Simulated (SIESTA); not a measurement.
## A series of single points on Ge

System: Ge (Fd-3m, 2 atoms in the cell).
Method: Kohn-Sham DFT of a periodic cell, LDA, PseudoDojo 0.4 standard, converted to PSML, no spin polarisation (SIESTA 5.4.2).

The 7 runs differ only in the geometry, by an even scaling of the cell at fixed fractional positions. The structure derives from an entry of the Crystallography Open Database.

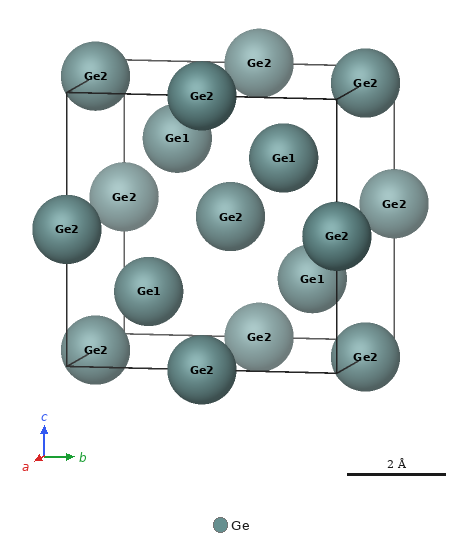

Figure 1. The structure of run 4 (spheres-only view of the cell 4 times as large as that of the calculation, set on its symmetry axes, seen slightly off an axis; atoms are numbered from 1 in the order of the input).

## Input of run 4
```
SystemName                      Germanium
SystemLabel                     Ge
NumberOfSpecies                 1
NumberOfAtoms                   2
%block ChemicalSpeciesLabel
  1  32 Ge
%endblock ChemicalSpeciesLabel

LatticeConstant                 1.0 Ang
%block LatticeVectors
     0.0000000000     2.8289100000     2.8289100000
     2.8289100000     0.0000000000     2.8289100000
     2.8289100000     2.8289100000     0.0000000000
%endblock LatticeVectors
AtomicCoordinatesFormat         Fractional
%block AtomicCoordinatesAndAtomicSpecies
     0.7500000000     0.7500000000     0.7500000000  1  Ge
     0.5000000000     0.5000000000     0.5000000000  1  Ge
%endblock AtomicCoordinatesAndAtomicSpecies

%block kgrid.MonkhorstPack
    8   0   0  0.0
    0   8   0  0.0
    0   0   8  0.0
%endblock kgrid.MonkhorstPack
XC.Functional                   LDA
XC.Authors                      PW92
PAO.BasisSize                   DZP
PAO.EnergyShift                 0.003 Ry
Mesh.Cutoff                     800 Ry
OccupationFunction              FD
ElectronicTemperature           0.05 eV
MaxSCFIterations                120
SCF.MustConverge                false
SCF.Mixer.Method                Pulay
SCF.Mixer.Weight                0.25
SCF.Mixer.History               8
SCF.DM.Tolerance                5.0e-05
SCF.H.Tolerance                 1.0e-03 eV
WriteForces                     true
Charge.Mulliken                 end
BandLinesScale                  ReciprocalLatticeVectors
%block BandLines
    1    0.000000   0.000000   0.000000  \Gamma
   12    0.500000   0.000000   0.500000  X
    6    0.500000   0.250000   0.750000  W
    4    0.375000   0.375000   0.750000  K
   13    0.000000   0.000000   0.000000  \Gamma
   11    0.500000   0.500000   0.500000  L
    8    0.625000   0.250000   0.625000  U
    4    0.500000   0.250000   0.750000  W
    9    0.500000   0.500000   0.500000  L
    8    0.375000   0.375000   0.750000  K
    1    0.625000   0.250000   0.625000  U
    4    0.500000   0.000000   0.500000  X
%endblock BandLines
%block PAO.Basis
  Ge 4
  n=4 0 2
    5.960 0.000
  n=4 1 2
    8.098 0.000
  n=3 2 2
    3.189 0.000
  n=4 2 1
    8.098
%endblock PAO.Basis
```

Command:
```bash
siesta < Ge.fdf > Ge.out 2>&1
```

Lattice vectors (Å) and fractional positions of run 4:
```
   0.000000    2.828910    2.828910
   2.828910    0.000000    2.828910
   2.828910    2.828910    0.000000
Ge  0.750000  0.750000  0.750000
Ge  0.500000  0.500000  0.500000
```

Run 2 has the same physical settings and fractional positions; its lattice vectors (Å) are:
```
   0.000000    2.790677    2.790677
   2.790677    0.000000    2.790677
   2.790677    2.790677    0.000000
```

## Results, with one run withheld

```tsv
run	volume per atom (Å³)	free energy per atom, from the lowest run given (meV)	pressure (GPa)	gap on the mesh (eV)
1	21.281	16.42	4.57	0.26
2	21.733	?	?	?
3	22.186	0.94	1.09	0.05
4	22.639	0.00	−0.36	0.00
5	23.092	2.97	−1.71	0.00
6	23.545	9.53	−2.95	0.00
7	23.997	19.31	−3.98	0.00
```

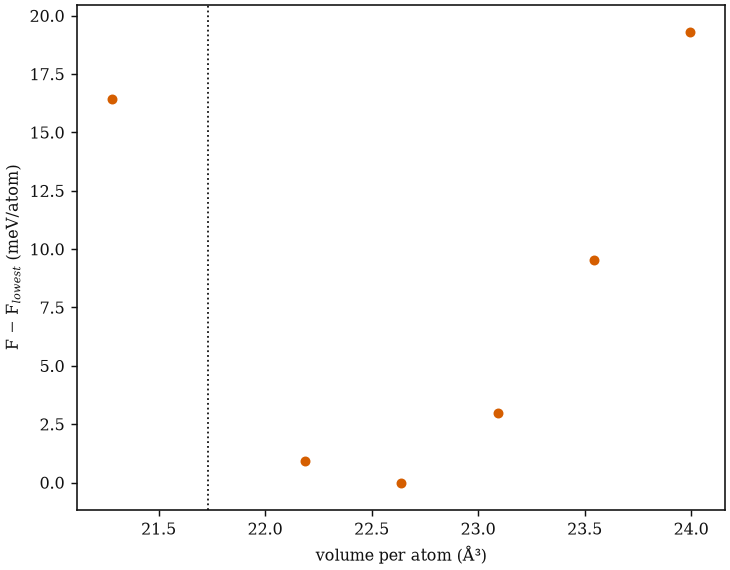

Figure 2. Free energy per atom of the runs given; the dotted line marks run 2.

Estimate the energy of run 2 from the others.

A cubic polynomial in V^(−2/3) (the Birch–Murnaghan form), fitted to the 6 runs given, misses them by at most 0.01 meV per atom. With x = V^(−2/3) − 0.12451 Å⁻², it reads F = 0.41867 − 1288.2 x + 7.1683e+05 x² − 19946 x³ (meV per atom). At run 2 it gives 6.28 meV per atom, and the run itself gives 6.21. The slope of the fit gives a pressure −dF/dV of 2.71 GPa there, and the run prints 2.72 GPa. The fit has its minimum at 22.517 Å³ per atom, where V d²F/dV² gives 71.3 GPa: the bulk modulus at this level, since symmetry fixes the shape and the positions. The gap on the mesh lies between 0.00 eV (run 4) and 0.26 eV (run 1); run 2 has 0.19 eV. These are gaps of this functional on this mesh, which can miss the band edges; they aren't the measured gap.

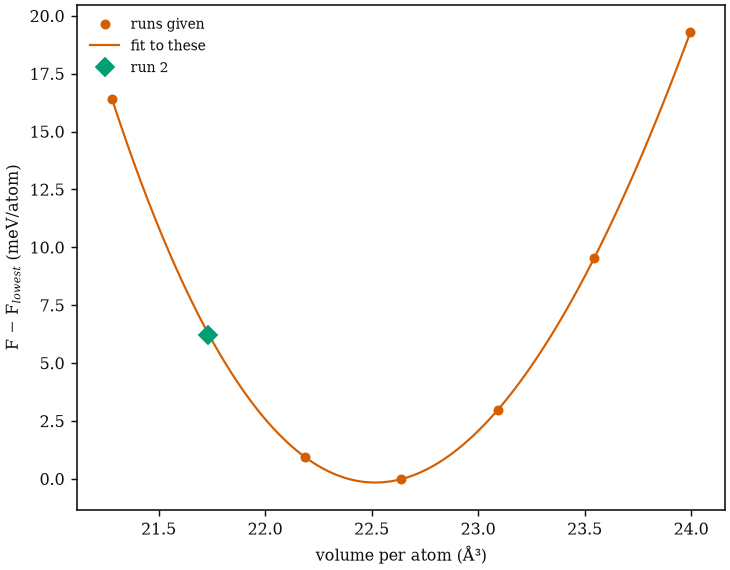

Figure 3. The fit and the withheld run.

## Some lines of the output (run 2)
```
[...]
outcell: Cell volume (Ang**3)        :     43.4669
stepf: Fermi-Dirac step function
siesta: Etot    =     -4855.527871
siesta: FreeEng =     -4855.528185
        iscf     Eharris(eV)        E_KS(eV)     FreeEng(eV)     dDmax    Ef(eV) dHmax(eV)
siesta: E_KS(eV) =            -4855.5620
siesta: E_KS - E_eggbox =     -4855.5620
siesta: Etot    =     -4855.561963
siesta: FreeEng =     -4855.562581
siesta:         Fermi =      -4.704534
siesta: Cell volume =         43.466895 Ang**3
    Orbital volume contribution        =           2.384401 eV
```

Notes: Points of doubt noted for this run: mulliken charges of long orbitals. With a small basis of atomic orbitals these values can differ much from converged plane-wave results.

Wall-clock times with 2 atoms in the input: LDA single point (6 runs), 47 to 76 s each; LDA band structure, 65 s. They ran on one thread of Intel Xeon 6975P-C (Granite Rapids). Launch command of the longest: `siesta Ge.fdf > Ge.out 2>&1`. Each time covers all that its run computed. The hosts were shared with other jobs.
